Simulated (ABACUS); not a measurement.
# Run report: HfO₂, converge calculation (part 2 of 2)

Continued. System: HfO₂ (P1, 3 atoms in the cell). Method: Kohn-Sham DFT of a periodic cell, PBE, PseudoDojo NC SR 0.5 PBE stringent, no spin polarisation (ABACUS 3.10.1); cutoff 1795.95 eV, 6×6×6 k-mesh, fermi-dirac of 0.1 eV. The structure derives from an entry of the Crystallography Open Database. It belongs to a series of runs on one base structure; here: ecutwfc = 132.

## Log, continued
```
----------------------------------------------------------
 E_KohnSham     -634.9753593208      -8639.2829763604
 E_Harris       -634.8965951425      -8638.2113347371
 E_Fermi        1.2423836416         16.9034966280
----------------------------------------------------------

 PW ALGORITHM --------------- ION=   1  ELEC=   6--------------------------------

 Density error is 7.67980162503e-05
                          Error Threshold = 5.18163464473e-07
----------------------------------------------------------
     Energy           Rydberg                 eV
----------------------------------------------------------
 E_KohnSham     -634.9753446840      -8639.2827772165
 E_Harris       -634.9205688775      -8638.5375141358
 E_Fermi        1.2414811574         16.8912177008
----------------------------------------------------------

 PW ALGORITHM --------------- ION=   1  ELEC=   7--------------------------------

 Density error is 4.39322121074e-06
                          Error Threshold = 2.02100042764e-07
----------------------------------------------------------
     Energy           Rydberg                 eV
----------------------------------------------------------
 E_KohnSham     -634.9753534388      -8639.2828963315
 E_Harris       -634.9449054632      -8638.8686303702
 E_Fermi        1.2408150305         16.8821545783
----------------------------------------------------------

 PW ALGORITHM --------------- ION=   1  ELEC=   8--------------------------------

 Density error is 1.31177383366e-06
                          Error Threshold = 1.15611084493e-08
----------------------------------------------------------
     Energy           Rydberg                 eV
----------------------------------------------------------
 E_KohnSham     -634.9753543423      -8639.2829086246
 E_Harris       -634.9680891369      -8639.1840604337
 E_Fermi        1.2411633296         16.8868934313
----------------------------------------------------------

 PW ALGORITHM --------------- ION=   1  ELEC=   9--------------------------------

 Density error is 2.87259499836e-07
                          Error Threshold = 3.45203640437e-09
----------------------------------------------------------
     Energy           Rydberg                 eV
----------------------------------------------------------
 E_KohnSham     -634.9753543438      -8639.2829086445
 E_Harris       -634.9762847183      -8639.2955670387
 E_Fermi        1.2411662302         16.8869328957
----------------------------------------------------------

 PW ALGORITHM --------------- ION=   1  ELEC=  10--------------------------------

 Density error is 2.90154820163e-08
                          Error Threshold = 7.55946052199e-10
----------------------------------------------------------
     Energy           Rydberg                 eV
----------------------------------------------------------
 E_KohnSham     -634.9753543808      -8639.2829091479
 E_Harris       -634.9774364366      -8639.3112369710
 E_Fermi        1.2411574056         16.8868128311
----------------------------------------------------------

 PW ALGORITHM --------------- ION=   1  ELEC=  11--------------------------------

 Density error is 6.21238342962e-09
                          Error Threshold = 7.63565316219e-11
----------------------------------------------------------
     Energy           Rydberg                 eV
----------------------------------------------------------
 E_KohnSham     -634.9753543850      -8639.2829092051
 E_KS(sigma->0) -634.9753543849      -8639.2829092043
 E_Harris       -634.9755220333      -8639.2851901779
 E_band         0.9307488469         12.6634877253
 E_one_elec     -329.4486659963      -4482.3790560484
 E_Hartree      207.8318604161       2827.6975275991
 E_xc           -98.6849215097       -1342.6772392154
 E_Ewald        -414.6736272949      -5641.9241415389
 E_entropy(-TS) -0.0000000001        -0.0000000016
 E_descf        0.0000000000         0.0000000000
 E_exx          0.0000000000         0.0000000000
 E_Fermi        1.2411447004         16.8866399676
----------------------------------------------------------

 charge density convergence is achieved
 final etot is -8639.2829092 eV
 EFERMI = 16.886639968 eV

 STATE ENERGY(eV) AND OCCUPATIONS    NSPIN == 1
 1/28 kpoint (Cartesian) = 0.0000 0.0000 0.0000 (5817 pws)
       1       -46.2076     0.00925926
       2       -14.6949     0.00925926
       3       -14.6939     0.00925926
       4       -14.6909     0.00925926
       5       -3.54020     0.00925926
       6      -0.798943     0.00925926
       7        3.95006     0.00925926
       8        3.95075     0.00925926
       9        3.95090     0.00925926
      10        4.02850     0.00925926
      11        4.03220     0.00925926
      12        4.03286     0.00925926
      13        4.25356     0.00925926
      14        9.78999     0.00925926
      15        9.80832     0.00925926
      16        9.81404     0.00925926
      17        14.4046     0.00925926
      18        14.4085     0.00925926
      19        14.4145     0.00925926
      20        18.8524    2.68711e-11
      21        18.8560    2.59208e-11
      22        20.6157    5.90578e-19
      23        25.0885    2.21939e-38

 2/28 kpoint (Cartesian) = -0.032584 0.032584 0.032584 (5805 pws)
       1       -46.2046      0.0185185
       2       -14.7934      0.0185185
       3       -14.7062      0.0185185
       4       -14.7052      0.0185185
       5       -3.20760      0.0185185
       6       -1.02426      0.0185185
       7        3.95538      0.0185185
       8        3.95555      0.0185185
       9        3.95745      0.0185185
      10        4.02372      0.0185185
      11        4.02440      0.0185185
      12        4.02877      0.0185185
      13        4.18544      0.0185185
      14        10.0642      0.0185185
      15        10.0671      0.0185185
      16        10.4935      0.0185185
      17        13.6619      0.0185185
      18        13.9592      0.0185185
      19        13.9649      0.0185185
      20        19.2790    7.54959e-13
      21        19.2829    7.25606e-13
      22        21.5443    1.09555e-22
      23        24.1773    4.02601e-34

 3/28 kpoint (Cartesian) = -0.065168 0.065168 0.065168 (5810 pws)
       1       -46.1986      0.0185185
       2       -14.9879      0.0185185
       3       -14.7288      0.0185185
       4       -14.7277      0.0185185
       5       -2.57125      0.0185185
       6       -1.36521      0.0185185
       7        3.96295      0.0185185
       8        3.96308      0.0185185
       9        3.97857      0.0185185
      10        4.01115      0.0185185
      11        4.01178      0.0185185
      12        4.02922      0.0185185
      13        4.09524      0.0185185
      14        10.5876      0.0185185
      15        10.5924      0.0185185
      16        11.7928      0.0185185
      17        12.4795      0.0185185
      18        13.3579      0.0185185
      19        13.3623      0.0185185
      20        19.6243    2.38760e-14
      21        19.6293    2.27281e-14
      22        21.7006    2.29557e-23
      23        24.1719    4.24622e-34

 4/28 kpoint (Cartesian) = -0.097752 0.097752 0.097752 (5720 pws)
       1       -46.1956     0.00925926
       2       -15.0805     0.00925926
       3       -14.7400     0.00925926
       4       -14.7389     0.00925926
       5       -2.33655     0.00925926
       6       -1.41085     0.00925926
       7        3.96448     0.00925926
       8        3.96462     0.00925926
       9        3.99294     0.00925926
      10        4.00804     0.00925926
      11        4.00864     0.00925926
      12        4.02945     0.00925926
      13        4.06651     0.00925926
      14        10.8330     0.00925926
      15        10.8398     0.00925926
      16        11.9396     0.00925926
      17        12.3810     0.00925926
      18        13.1876     0.00925926
      19        13.1944     0.00925926
      20        19.5446    2.64970e-14
      21        19.5494    2.52559e-14
      22        21.7814    5.11378e-24
      23        23.9262    2.47785e-33

 5/28 kpoint (Cartesian) = 0.032584 -0.032584 0.032584 (5805 pws)
       1       -46.2046      0.0185185
       2       -14.7959      0.0185185
       3       -14.7052      0.0185185
       4       -14.7025      0.0185185
       5       -3.21284      0.0185185
       6       -1.02138      0.0185185
       7        3.95495      0.0185185
       8        3.95564      0.0185185
       9        3.95765      0.0185185
      10        4.02036      0.0185185
      11        4.02393      0.0185185
      12        4.03263      0.0185185
      13        4.18684      0.0185185
      14        10.0469      0.0185185
      15        10.0590      0.0185185
      16        10.5000      0.0185185
      17        13.6692      0.0185185
      18        13.9676      0.0185185
      19        13.9722      0.0185185
      20        19.2685    8.38399e-13
      21        19.2797    7.48986e-13
      22        21.5670    8.73472e-23
      23        24.1097    7.91353e-34

 6/28 kpoint (Cartesian) = 0.0000 0.0000 0.065168 (5810 pws)
       1       -46.2036      0.0185185
       2       -14.8028      0.0185185
       3       -14.7219      0.0185185
       4       -14.7204      0.0185185
       5       -3.09130      0.0185185
       6       -1.09970      0.0185185
       7        3.95687      0.0185185
       8        3.95759      0.0185185
       9        3.95986      0.0185185
      10        4.02078      0.0185185
      11        4.02409      0.0185185
      12        4.02568      0.0185185
      13        4.16761      0.0185185
      14        10.0893      0.0185185
      15        10.1009      0.0185185
      16        10.8936      0.0185185
      17        12.4588      0.0185185
      18        14.4134      0.0185185
      19        14.4156      0.0185185
      20        19.1842    1.94790e-12
      21        19.3727    2.95690e-13
      22        21.9276    2.37117e-24
      23        24.1728    4.21133e-34

[... levels at 22 further k points ...]

------------------------------------------------------------------------------------------
 TOTAL-FORCE (eV/Angstrom)
------------------------------------------------------------------------------------------
                       Hf1        -0.0476541161         0.0720932429        -0.0504286485
                        O1        -0.0426884087         0.0094013349         0.0763860241
                        O2         0.0903425249        -0.0814945779        -0.0259573756
------------------------------------------------------------------------------------------

----------------------------------------------------------------
 TOTAL-STRESS (KBAR)
----------------------------------------------------------------
       -31.9639559685        -1.8325926118        -1.2833105060
        -1.8325926118       -31.9653698162         1.8715746386
        -1.2833105060         1.8715746386       -31.9869852529
----------------------------------------------------------------
 TOTAL-PRESSURE: -31.972104 KBAR

 --------------------------------------------
 !FINAL_ETOT_IS -8639.2829092051142652 eV
 --------------------------------------------
```

## Standard output
```
ABACUS v3.10.1

               Atomic-orbital Based Ab-initio Computation at UStc

%%%%%%%%%%%%%%%%%%%%%%%%%%%%%%%%%%%%%%%%%%%%%%%%%%%%%%%%%%%%%%%%%%%%%%%%%%%%%%%%%%%%%%%%%%%%%%%%%%%%%%%%%
 Warning: the number of valence electrons in pseudopotential > 4 for Hf: [Xe] 4f14 5d2 6s2
 Pseudopotentials with additional electrons can yield (more) accurate outcomes, but may be less efficient.
 If you're confident that your chosen pseudopotential is appropriate, you can safely ignore this warning.
%%%%%%%%%%%%%%%%%%%%%%%%%%%%%%%%%%%%%%%%%%%%%%%%%%%%%%%%%%%%%%%%%%%%%%%%%%%%%%%%%%%%%%%%%%%%%%%%%%%%%%%%%

 UNIFORM GRID DIM        : 50 * 50 * 50
 UNIFORM GRID DIM(BIG)   : 50 * 50 * 50
 ---------------------------------------------------------
 Self-consistent calculations for electrons
 ---------------------------------------------------------
 SPIN    KPOINTS         PROCESSORS  THREADS
 1       112             4           4
 ---------------------------------------------------------
 Use plane wave basis
 ---------------------------------------------------------
 ELEMENT NATOM       XC
 Hf      1
 O       2
 ---------------------------------------------------------
 Initial plane wave basis and FFT box
 ---------------------------------------------------------
 -------------------------------------------
 SELF-CONSISTENT :
 -------------------------------------------
 START CHARGE      : atomic
 ITER       ETOT/eV          EDIFF/eV         DRHO
 DA1     -8.63288003e+03   0.00000000e+00   1.1172e+00
 DA2     -8.63598501e+03  -3.10498024e+00   1.1125e+00
 DA3     -8.63921279e+03  -3.22777361e+00   1.7851e-02
 DA4     -8.63927635e+03  -6.35574575e-02   4.3735e-03
 DA5     -8.63928298e+03  -6.63095471e-03   1.9690e-04
 DA6     -8.63928278e+03   1.99143880e-04   7.6798e-05
 DA7     -8.63928290e+03  -1.19115007e-04   4.3932e-06
 DA8     -8.63928291e+03  -1.22931038e-05   1.3118e-06
 DA9     -8.63928291e+03  -1.98793294e-08   2.8726e-07
 DA10    -8.63928291e+03  -5.03357552e-07   2.9015e-08
 DA11    -8.63928291e+03  -5.72528399e-08   6.2124e-09
----------------------------------------------------------------
 TOTAL-STRESS (KBAR)
----------------------------------------------------------------
       -31.9639559685        -1.8325926118        -1.2833105060
        -1.8325926118       -31.9653698162         1.8715746386
        -1.2833105060         1.8715746386       -31.9869852529
----------------------------------------------------------------
 TOTAL-PRESSURE: -31.972104 KBAR
```

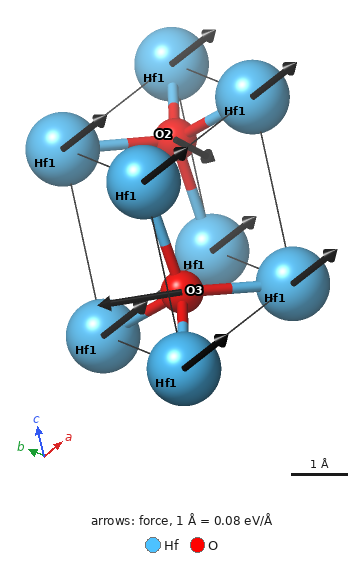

*Forces on the atoms as black arrows (ball-and-stick view of the cell of the calculation, seen slightly off an axis; atoms are numbered from 1 in the order of the input).*

The largest act on O3 (0.12 eV/Å); Hf1 (0.10 eV/Å); O2 (0.09 eV/Å). The geometry is not a stationary point of this energy.

The run was set up as follows.

## Input file
```
INPUT_PARAMETERS
suffix              HfO2
calculation         scf
basis_type          pw
pseudo_dir          ./
symmetry            1
dft_functional      pbe
ecutwfc             132
pseudo_rcut         7
nspin               1
nbands              23
ks_solver           dav
smearing_method     fd
smearing_sigma      0.00734986
scf_thr             1e-08
scf_nmax            100
mixing_type         broyden
mixing_beta         0.7
cal_force           1
cal_stress          1
kpar                4
```

## File STRU
```
ATOMIC_SPECIES
Hf 178.4900 Hf.upf
O 15.9990 O.upf

LATTICE_CONSTANT
1.8897261246

LATTICE_VECTORS
0.0000000000 2.5575000000 2.5575000000
2.5575000000 0.0000000000 2.5575000000
2.5575000000 2.5575000000 0.0000000000

ATOMIC_POSITIONS
Direct

Hf
0.0
1
-0.0024370000 0.0060050000 -0.0066780000 1 1 1

O
0.0
2
0.7489000000 0.7484920000 0.7478830000 1 1 1
0.2524790000 0.2469300000 0.2463810000 1 1 1
```

## File KPT
```
K_POINTS
0
Gamma
6 6 6 0 0 0
```

Launched with:
```bash
OMP_NUM_THREADS=1 mpirun -np 4 abacus > log
```

## Summary

- outcome: converged
- space group (tolerance 0.01 Å): P1 (1)
- electrons treated: 38
- free energy: −8639.2829 eV
- Fermi energy: 16.887 eV
- gap on the k-point mesh: 3.73 eV
- pressure: −3.20 GPa
- largest force (length of the vector): 0.124 eV/Å
- hardware: 4 threads of Intel Xeon (Granite Rapids), 32 GiB of memory available, shared host

## Remarks

Spin–orbit coupling is left out, which matters for Hf.
